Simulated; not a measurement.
**SnO2: geometry relaxation**

The run: geometry relaxation of SnO2 (P4₂/mnm, 6 atoms in the cell). Method and program: DFT r2SCAN, scalar-relativistic, plane waves, PAW, no spin polarisation.

The structure derives from a Materials Project entry. It belongs to a series of runs on one base structure; here: strain along c alone, the other axes held, atoms relaxed: +4.0 %.

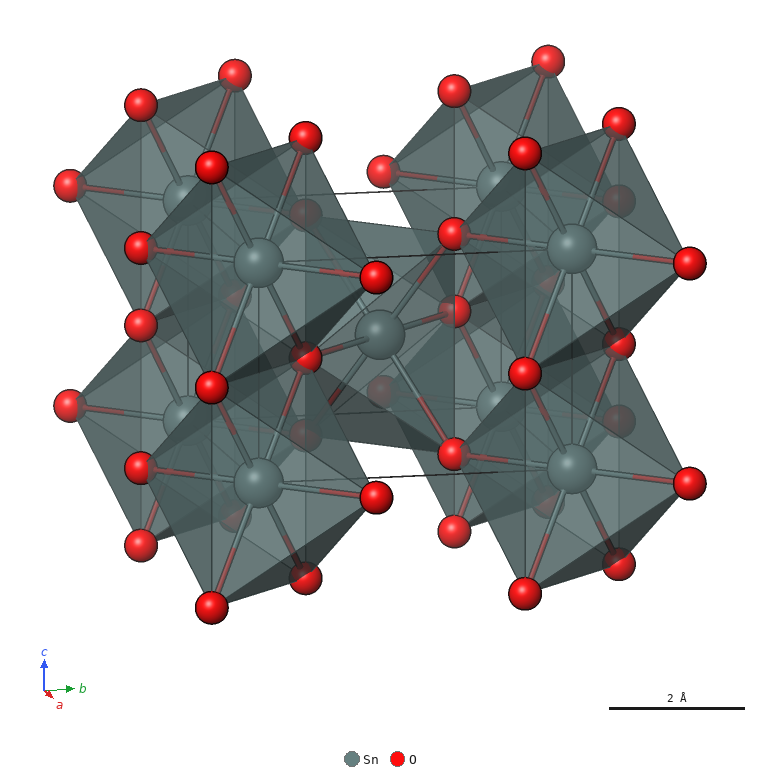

The starting structure (polyhedral view of the cell of the calculation, seen slightly off an axis; polyhedra are completed across the faces of the cell). An atom can appear more than once, as a periodic image.

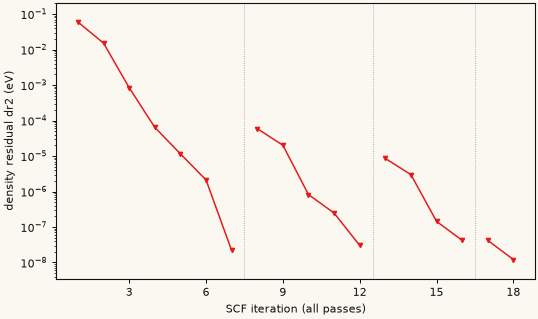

Convergence of the self-consistent field: density residual dr2 against the SCF iteration. Dotted lines part the SCF passes that the log prints in full.

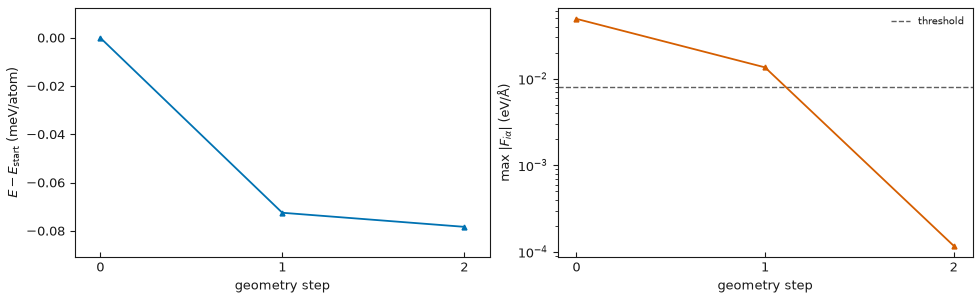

Progress of the relaxation, step by step (the first geometry is step 0 here and step 1 in the log). After 2 geometry steps the energy has fallen by 0.1 meV per atom. Largest force component: 0.049 eV/Å at the start, 0.00012 eV/Å at the end. No atom moves by more than 0.005 Å. The cell stays as it was. The space group stays P4_2/mnm (No. 136). (Atoms are counted from 1 in the order of the input.)

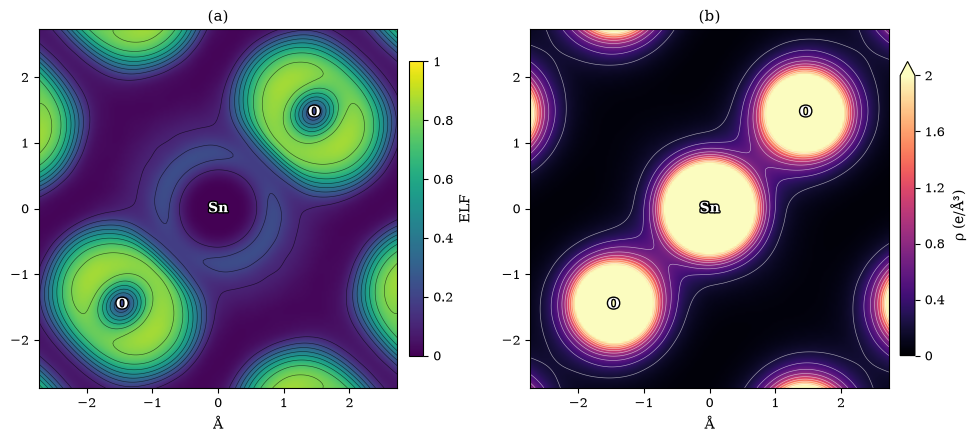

(a) electron localisation function; (b) valence charge density (pseudo) on the (001) plane of the conventional cell. The section cuts through Sn and O sites. Sn–O (2.07 Å): ρ at the midpoint is about 0.65 e/Å³; the ELF is about 0.25 at the midpoint. Away from the nuclei the density in this plane falls to 0.03 e/Å³ at its lowest. The fields are those of the smooth PAW valence density.

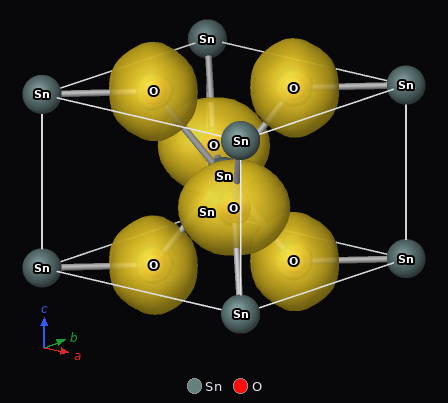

Isosurface of the ELF at 0.65 (yellow), seen at an oblique angle. Core shells and regions of very low density are left out. Sticks mark near contacts. The outline is the cell set on symmetry axes. Along the contacts the grid gives the following. Sn–O (2.07 Å): the ELF is about 0.25 at the midpoint. Sn–O (2.11 Å): the ELF is about 0.25 at the midpoint.

The input and output of the run follow.

Input file
```yaml
crystal:
  lattice:
    - [4.7599378643, 0.0, 0.0]
    - [0.0, 4.7599378643, 0.0]
    - [0.0, 0.0, 3.3287391891]
  atoms:
    - { symbol: Sn, position: [0.5, 0.5, 0.5] }
    - { symbol: Sn, position: [0.0, 0.0, 0.0] }
    - { symbol: O, position: [0.3066451528, 0.3066451528, 0.0] }
    - { symbol: O, position: [0.8066451528, 0.1933548472, 0.5] }
    - { symbol: O, position: [0.1933548472, 0.8066451528, 0.5] }
    - { symbol: O, position: [0.6933548472, 0.6933548472, 0.0] }
basis:
  ecutwfc: 500
kpoints:
  mp_grid: { grid: [6, 6, 8] }
hamiltonian:
  xc: r2scan
scf:
  occupations: { method: gaussian, width: 0.02 }
output:
  forces: true
  stress: true
  eigenvalues: true
  write_density: true
  write_potential: true
  elf: true
  volumetric_format: npy
relax:
  adjacent_minimum: "off"
  f_tol: 0.008
  max_steps: 40
```

Command:
```bash
dft run input.yaml --threads 1 --pin off --max-ram 2560MiB --backend cpu --events-out ev --progress --plain --runs-dir out
```

What the program printed
```
Warning: output.stress: scf.convergence.dr2_threshold = 6.4e-8 eV (the default of a walk held to its f_tol) is looser than the 6e-10 eV advised for a printed stress (1e-10 eV for each atom of the cell: 6). What an SCF threshold leaves in a stress goes as its square root, and in the free energy as the threshold itself, and one threshold admits the most on a small cell: of the crystals measured, under no hybrid functional and no lock of the moments, on runs that ended without the residual-converged pass, on stresses that held no estimate of that error, the worst erred by over 100 MPa in a component at 1e-7 eV an atom and by under 5 at 1e-10. Every solve of this run answers to scf.convergence.dr2_threshold, and the tensor of one is reported: a single SCF on the reported geometry and on this run's grids (its basis.xc_grid and basis.ecutrho_ratio typed), with scf.convergence.dr2_threshold at 6e-10 eV or tighter, prints it and tightens no other solve. Else set scf.convergence.dr2_threshold to 6e-10 eV or tighter. The threshold is an SCF's pass mark: one that does not reach it within its budget of iterations ends unconverged, or closes short of it on a stop that the run arms, and scf.convergence.dr2_threshold's page says what that costs each kind of run
Engine: dft, x86_64-unknown-linux-gnu
Pseudopotentials: kind: paw
Pseudopotential: Sn, paw, valence charge 14, recommended cutoff 500 eV (meta_gga), Sn.paw
Pseudopotential: O, paw, valence charge 6, recommended cutoff 500 eV (meta_gga), O.paw
Functional definition: r2SCAN
  parameter k0 = 0.174
  parameter k1 = 0.065
  parameter a1 = 4.9479
  exchange = r2scan_x(k0 = k0, k1 = k1, a1 = a1)
  correlation = r2scan_c
Crystal: 6 atoms, lattice volume = 75.419 Å³
Basis set: ecut = 500 eV, 1909 PW (Γ), exchange–correlation on 144×144×100 points (64 copies of the dense FFT grid, shifted against one another)
Bands: 32, of which v1, the nominal top of the filled ones, is band 26 counted from 1 (25 counted from 0)
Symmetry: 16 space group operations
Space group: P42/mnm (ITA 136), of the structure as read, at distance tolerance 4.2e-5 Å
k-points: 50 of 288
Non-local potential: Sn, projectors of the file, l = 0: 2, l = 1: 2, l = 2: 2, l = 3: 2
Non-local potential: O, projectors of the file, l = 0: 2, l = 1: 2, l = 2: 1
PAW form: soft (Blöchl's): semilocal exchange-correlation on the pseudo side does not see the compensation charge
PAW frozen core: Sn, regenerated for the run's functional (the file was generated under x = pbe(κ = 0.804, μ = 0.2195149727645171), c = pbe(β = 0.06672455060314922))
PAW frozen core: O, regenerated for the run's functional (the file was generated under x = pbe(κ = 0.804, μ = 0.2195149727645171), c = pbe(β = 0.06672455060314922))
PAW one-centre angular grid: Sn, 590 points (default); XC on 249 of its mesh's 2787 points in the sphere
PAW one-centre angular grid: O, 302 points (default); XC on 160 Gauss nodes
Initial density: superposition of atomic densities (neutral atoms: chi_scale 0, normalization atom), corrected by the library's trained network
Initial wavefunctions: pseudopotential atomic-orbital guess
Functional: x = r2scan, c = r2scan; τ floored in thin density (d = 2e-4 eV/Å³)
SCF iter   1: F=—  HF=-14352.191956 eV  |F-HF|=—  |Δ(HF+E_count)|=         —  Δρ=1.02e-2  dr2=5.95e-2  dr2_τ=2.36e-1  ethr=1.77e-3  ⟨swp⟩=6.4  Hψ=7062  notcnv=0
preconditioner: auto → Resta (q_TF=auto, 2.564 Å⁻¹)  ε∞=3.3  [insulator: Δε(μ)=1.263 eV  Ē_g=20.302 eV  σ=0.020 eV  W_gap=1.00  n_scr=18 (ndim 8)  ℏωp=30.8 eV  f_vac=0.025  D(μ)=0.00/eV (n_scr^D=0)  ε∞_Penn≈3.3]
SCF iter   2: F=—  HF=-14352.283786 eV  |F-HF|=—  |Δ(HF+E_count)|=   9.18e-2  Δρ=6.03e-3  dr2=1.51e-2  dr2_τ=1.09e-3  ethr=1.14e-4  ⟨swp⟩=2.6  Hψ=3062  notcnv=0  defer=89
SCF iter   3: F=—  HF=-14352.282585 eV  |F-HF|=—  |Δ(HF+E_count)|=   1.20e-3  Δρ=1.03e-3  dr2=8.39e-4  dr2_τ=1.44e-4  ethr=2.91e-5  ⟨swp⟩=2.0  Hψ=1722  notcnv=0  defer=89
SCF iter   4: F=—  HF=-14352.282594 eV  |F-HF|=—  |Δ(HF+E_count)|=   8.39e-6  Δρ=3.32e-4  dr2=6.40e-5  dr2_τ=5.79e-6  ethr=1.61e-6  ⟨swp⟩=2.3  Hψ=2273  notcnv=0  defer=89
SCF iter   5: F=—  HF=-14352.282601 eV  |F-HF|=—  |Δ(HF+E_count)|=   7.43e-6  Δρ=1.07e-4  dr2=1.15e-5  dr2_τ=5.60e-7  ethr=1.23e-7  ⟨swp⟩=2.1  Hψ=2251  notcnv=0  defer=89
SCF iter   6: F=—  HF=-14352.282599 eV  |F-HF|=—  |Δ(HF+E_count)|=   2.12e-6  Δρ=5.00e-5  dr2=2.12e-6  dr2_τ=6.40e-8  ethr=2.22e-8  ⟨swp⟩=2.8  Hψ=2818  notcnv=0  defer=89
SCF iter   7: F=-14352.282599 eV  HF=-14352.282599 eV  |F-HF|=2.90e-9  |Δ(HF+E_count)|=   4.67e-7  Δρ=5.33e-6  dr2=2.18e-8  dr2_τ=1.49e-9  ethr=3.08e-9  ⟨swp⟩=14.7  Hψ=13016  notcnv=0
SCF 1 converged in 7 iterations: F = -14352.282599 eV  dr2 = 2.18e-8
  greatest PAW one-centre occupation: 0.995 electrons in one spin orbital (limit 2), on the Sn atom at site 1 (counted from 0), in its partial waves of l = 2
relax step   1: F+E_penalty+E_count = -14352.28259871 eV  Δ(F+E_penalty+E_count) = +0.000e0 eV  max|allowed force component| = 4.922e-2 eV/Å  Δτ_max = 0.0000 Å  (7 SCF iters, dr2 threshold 1.60e-6 eV, accepted)
Initial density: handed on by an earlier stage of this run
Initial wavefunctions: those handed on with the density
iter 1 solved again at ethr=1.07e-7 eV; its pass at ethr=3.10e-3 eV (dr2=5.58e-5 eV) is discarded
SCF iter   1: F=—  HF=-14352.283008 eV  |F-HF|=—  |Δ(HF+E_count)|=         —  Δρ=4.13e-4  dr2=5.90e-5  dr2_τ=1.06e-3  ethr=1.07e-7  ⟨swp⟩=2.0  Hψ=4979  notcnv=0  defer=89
preconditioner: auto → Resta (q_TF=auto, 2.564 Å⁻¹)  ε∞=3.3  [insulator: Δε(μ)=1.200 eV  Ē_g=20.273 eV  σ=0.020 eV  W_gap=1.00  n_scr=18 (ndim 8)  ℏωp=30.8 eV  f_vac=0.025  D(μ)=0.00/eV (n_scr^D=0)  ε∞_Penn≈3.3]
SCF iter   2: F=—  HF=-14352.283036 eV  |F-HF|=—  |Δ(HF+E_count)|=   2.76e-5  Δρ=2.20e-4  dr2=2.01e-5  dr2_τ=1.57e-6  ethr=1.07e-7  ⟨swp⟩=2.0  Hψ=2291  notcnv=0  defer=89
SCF iter   3: F=—  HF=-14352.283033 eV  |F-HF|=—  |Δ(HF+E_count)|=   2.42e-6  Δρ=5.19e-5  dr2=8.21e-7  dr2_τ=1.77e-7  ethr=3.86e-8  ⟨swp⟩=2.0  Hψ=2193  notcnv=0  defer=89
SCF iter   4: F=—  HF=-14352.283034 eV  |F-HF|=—  |Δ(HF+E_count)|=   3.40e-7  Δρ=2.86e-5  dr2=2.47e-7  dr2_τ=2.77e-8  ethr=2.91e-10  ⟨swp⟩=13.0  Hψ=11509  notcnv=0
SCF iter   5: F=-14352.283034 eV  HF=-14352.283034 eV  |F-HF|=2.45e-9  |Δ(HF+E_count)|=   1.15e-7  Δρ=9.93e-6  dr2=3.02e-8  dr2_τ=3.16e-9  ethr=2.91e-10  ⟨swp⟩=10.0  Hψ=11092  notcnv=0
SCF 2 converged in 5 iterations: F = -14352.283034 eV  dr2 = 3.02e-8
relax step   2: F+E_penalty+E_count = -14352.28303383 eV  Δ(F+E_penalty+E_count) = -4.351e-4 eV  max|allowed force component| = 1.354e-2 eV/Å  Δτ_max = 0.0025 Å  (5 SCF iters, dr2 threshold 1.51e-7 eV, accepted)
SCF iter   1: F=—  HF=-14352.283064 eV  |F-HF|=—  |Δ(HF+E_count)|=         —  Δρ=1.54e-4  dr2=8.55e-6  dr2_τ=1.53e-4  ethr=1.64e-7  ⟨swp⟩=2.0  Hψ=3667  notcnv=0  defer=61
preconditioner: auto → Resta (q_TF=auto, 2.564 Å⁻¹)  ε∞=3.3  [insulator: Δε(μ)=1.202 eV  Ē_g=20.272 eV  σ=0.020 eV  W_gap=1.00  n_scr=18 (ndim 8)  ℏωp=30.8 eV  f_vac=0.025  D(μ)=0.00/eV (n_scr^D=0)  ε∞_Penn≈3.3]
SCF iter   2: F=—  HF=-14352.283070 eV  |F-HF|=—  |Δ(HF+E_count)|=   5.70e-6  Δρ=8.26e-5  dr2=2.98e-6  dr2_τ=2.07e-7  ethr=1.64e-8  ⟨swp⟩=2.0  Hψ=2742  notcnv=0  defer=61
SCF iter   3: F=—  HF=-14352.283069 eV  |F-HF|=—  |Δ(HF+E_count)|=   4.79e-7  Δρ=2.16e-5  dr2=1.44e-7  dr2_τ=3.23e-8  ethr=5.73e-9  ⟨swp⟩=2.0  Hψ=2224  notcnv=0  defer=61
SCF iter   4: F=-14352.283069 eV  HF=-14352.283069 eV  |F-HF|=9.11e-9  |Δ(HF+E_count)|=   4.22e-8  Δρ=1.17e-5  dr2=4.19e-8  dr2_τ=4.77e-9  ethr=1.23e-10  ⟨swp⟩=11.3  Hψ=10256  notcnv=0
SCF 3 converged in 4 iterations: F = -14352.283069 eV  dr2 = 4.19e-8
relax step   3: F+E_penalty+E_count = -14352.28306910 eV  Δ(F+E_penalty+E_count) = -3.528e-5 eV  max|allowed force component| = 1.180e-4 eV/Å  Δτ_max = 0.0009 Å  (4 SCF iters, accepted)
iter 1 solved again at ethr=8.04e-11 eV; its pass at ethr=3.10e-3 eV (dr2=4.18e-8 eV) is discarded
SCF iter   1: F=—  HF=-14352.283069 eV  |F-HF|=—  |Δ(HF+E_count)|=         —  Δρ=1.17e-5  dr2=4.19e-8  dr2_τ=4.77e-9  ethr=8.04e-11  ⟨swp⟩=1.0  Hψ=6381  notcnv=0
SCF iter   2: F=-14352.283069 eV  HF=-14352.283069 eV  |F-HF|=1.84e-9  |Δ(HF+E_count)|=   1.23e-8  Δρ=6.10e-6  dr2=1.21e-8  dr2_τ=8.25e-10  ethr=8.04e-11  ⟨swp⟩=7.9  Hψ=9000  notcnv=0
SCF 4 converged in 2 iterations: F = -14352.283069 eV  dr2 = 1.21e-8
SCF converged after 2 iterations
Free energy (F): -14352.283069 eV
Harris-Foulkes:  -14352.283069 eV  (|F-HF|=1.84e-9)
Internal energy: -14352.283069 eV  (E = F + TS)
E sigma→0 (E₀):  -14352.283069 eV
Fermi energy:    8.920227 eV
--- Per-component energies (eV) ---
  E_band       = -192.328407
  E_kinetic    = 1079.557645
  E_local      = -2932.234690  (includes V_loc(G=0)·N_el)
  E_nonlocal   = 130.684025
  E_hartree    = 1512.952452
  E_xc         = -1034.232219
  E_vxc        = -620.579701  (∫ρ·V_xc dr)
  E_paw        = -8984.450148  (= ΣΔE_a)
  E_vpaw       = -914.982326  (= ΣTr[D̂ρ^β])
  E_aug_tail   = 0.003954  (compensation charges beyond the density's cutoff)
  E_vtau       = 39.318911  (kinetic-family band-sum trace: ∫τ·v_τ [+ j·A + Jᵃ·Aᵃ] dr)
  E_ewald      = -4125.906965
  E_core_change = 1.342876  (= ΣΔE_core)
  E_smearing   = -0.000000  (= −TS)
  E_closure    = 0.000000  (closes the sum)
  Σ components = -14352.283069   (vs F -14352.283069, Δ=0.00e0)
--- Forces (eV/Å), atoms counted from 1 ---
  atom   1  Sn     0.00000000     0.00000000     0.00000000
  atom   2  Sn     0.00000000    -0.00000000     0.00000000
  atom   3  O     -0.00009833    -0.00009833     0.00000000
  atom   4  O     -0.00009833     0.00009833     0.00000000
  atom   5  O      0.00009833    -0.00009833     0.00000000
  atom   6  O      0.00009833     0.00009833     0.00000000
  max |Σ_I F_I| component: 2.60e-18 eV/Å
--- Stress (GPa, compression-positive) ---
       -5.472307       0.000000       0.000000
        0.000000      -5.472307       0.000000
        0.000000       0.000000     -15.278517
  P = ⅓ Tr σ = -8.7410 GPa (-87.410 kbar)
--- Band table (eV; the first three rows and the last of 50) ---
  k-point 0: bands = ["-13.3469", "-12.5113", "-12.3682", "-12.3461", "-12.3461", "-12.3402", "-12.2468", "-12.1756", "-12.1229", "-12.1229", "-11.1235", "-9.4876", "-9.4876", "-7.7789", "0.5196", "4.3394", "4.6181", "4.6181", "5.3990", "6.3658", "6.4725", "7.0337", "7.0337", "7.6425", "7.6425", "8.3191", "9.5214", "14.3680", "14.8829", "14.8829", "19.0110", "19.4119"]
  k-point 1: bands = ["-13.2855", "-12.4698", "-12.4698", "-12.4463", "-12.3574", "-12.3478", "-12.2422", "-12.1765", "-12.1371", "-12.1371", "-11.0437", "-9.2865", "-9.2865", "-7.9011", "0.5137", "4.2693", "4.7418", "4.7418", "5.3518", "5.4951", "6.4079", "6.5412", "6.5412", "7.6525", "7.6525", "8.1939", "10.4904", "14.6753", "15.4952", "15.4952", "18.1965", "20.3256"]
  k-point 2: bands = ["-13.1218", "-12.7275", "-12.7275", "-12.4261", "-12.2959", "-12.2933", "-12.2300", "-12.1797", "-12.1631", "-12.1631", "-10.7706", "-8.8421", "-8.8421", "-8.2689", "0.5537", "3.8151", "4.2104", "5.0340", "5.0340", "5.6468", "5.6468", "5.7750", "5.9715", "7.5362", "7.5362", "7.8421", "12.1400", "15.1888", "16.8852", "16.8852", "17.6640", "20.7411"]
  k-point 49: bands = ["-13.0366", "-13.0366", "-12.7149", "-12.7149", "-12.1981", "-12.1981", "-12.1928", "-12.1928", "-12.1719", "-12.1719", "-9.4099", "-9.4099", "-8.3392", "-8.3392", "0.6432", "0.6432", "3.5811", "3.5811", "5.9179", "5.9179", "6.1272", "6.1272", "7.4468", "7.4468", "7.5859", "7.5859", "13.4781", "13.4781", "17.7487", "17.7487", "19.4636", "19.4636"]
--- Relaxed structure (3 steps of the walk, 3 accepted, 0 SCFs on fresh bases) ---
  F+E_penalty+E_count = -14352.28306910 eV   max|allowed force component| = 1.180e-4 eV/Å
  atoms:
    - { symbol: Sn, position: [0.5, 0.5, 0.5] }
    - { symbol: Sn, position: [5.057655160879039e-36, 3.7962756496506064e-21, 0.0] }
    - { symbol: O, position: [0.307147530118328, 0.307147530118328, 0.0] }
    - { symbol: O, position: [0.8071475301183281, 0.19285246988167193, 0.5] }
    - { symbol: O, position: [0.19285246988167193, 0.8071475301183281, 0.5] }
    - { symbol: O, position: [0.6928524698816718, 0.6928524698816718, 0.0] }
```

Trajectory as extended XYZ (Å, eV, eV/Å), 3 frames, from step=1 to step=3
```
6
Lattice="4.7599 0.0000 0.0000 0.0000 4.7599 0.0000 0.0000 0.0000 3.3287" Properties=species:S:1:pos:R:3:forces:R:3 step=1 energy=-14352.28260
Sn    2.3800    2.3800    1.6644    0.0000   0.0000   0.0000
Sn    0.0000    0.0000    0.0000    0.0000   0.0000   0.0000
O     1.4596    1.4596    0.0000    0.0492   0.0492   0.0000
O     3.8396    0.9204    1.6644    0.0492  -0.0492   0.0000
O     0.9204    3.8396    1.6644   -0.0492   0.0492   0.0000
O     3.3003    3.3003    0.0000   -0.0492  -0.0492   0.0000
6
Lattice="4.7599 0.0000 0.0000 0.0000 4.7599 0.0000 0.0000 0.0000 3.3287" Properties=species:S:1:pos:R:3:forces:R:3 step=2 energy=-14352.28303
Sn    2.3800    2.3800    1.6644    0.0000   0.0000   0.0000
Sn    0.0000    0.0000    0.0000    0.0000   0.0000   0.0000
O     1.4613    1.4613    0.0000    0.0135   0.0135   0.0000
O     3.8413    0.9186    1.6644    0.0135  -0.0135   0.0000
O     0.9186    3.8413    1.6644   -0.0135   0.0135   0.0000
O     3.2986    3.2986    0.0000   -0.0135  -0.0135   0.0000
6
Lattice="4.7599 0.0000 0.0000 0.0000 4.7599 0.0000 0.0000 0.0000 3.3287" Properties=species:S:1:pos:R:3:forces:R:3 step=3 energy=-14352.28307
Sn    2.3800    2.3800    1.6644    0.0000   0.0000   0.0000
Sn    0.0000    0.0000    0.0000    0.0000   0.0000   0.0000
O     1.4620    1.4620    0.0000   -0.0001  -0.0001   0.0000
O     3.8420    0.9180    1.6644   -0.0001   0.0001   0.0000
O     0.9180    3.8420    1.6644    0.0001  -0.0001   0.0000
O     3.2979    3.2979    0.0000    0.0001   0.0001   0.0000
```

Key numbers

```json
{"quantity": "outcome", "value": "converged"}
{"quantity": "space group (tolerance 0.01 Å)", "value": "P4₂/mnm (136)"}
{"quantity": "electrons treated", "value": "52"}
{"quantity": "free energy", "value": "−14352.2831 eV"}
{"quantity": "Fermi energy", "value": "8.920 eV"}
{"quantity": "gap on the k-point mesh", "value": "1.20 eV"}
{"quantity": "pressure", "value": "−8.74 GPa"}
{"quantity": "final volume", "value": "75.42 Å³"}
{"quantity": "largest force (length of the vector) at the end", "value": "under 0.001 eV/Å"}
{"quantity": "final cell", "value": "a = 4.760 Å, b = 4.760 Å, c = 3.329 Å, α = 90.00°, β = 90.00°, γ = 90.00°"}
{"quantity": "hardware", "value": "1 thread of Intel Xeon (Granite Rapids), 192 GiB of memory available, shared host"}
{"quantity": "wall time", "value": "27 s"}
{"quantity": "peak memory", "value": "0.63 GiB"}
```

Warnings of the run: the SCF threshold is looser than advised for the printed stress.
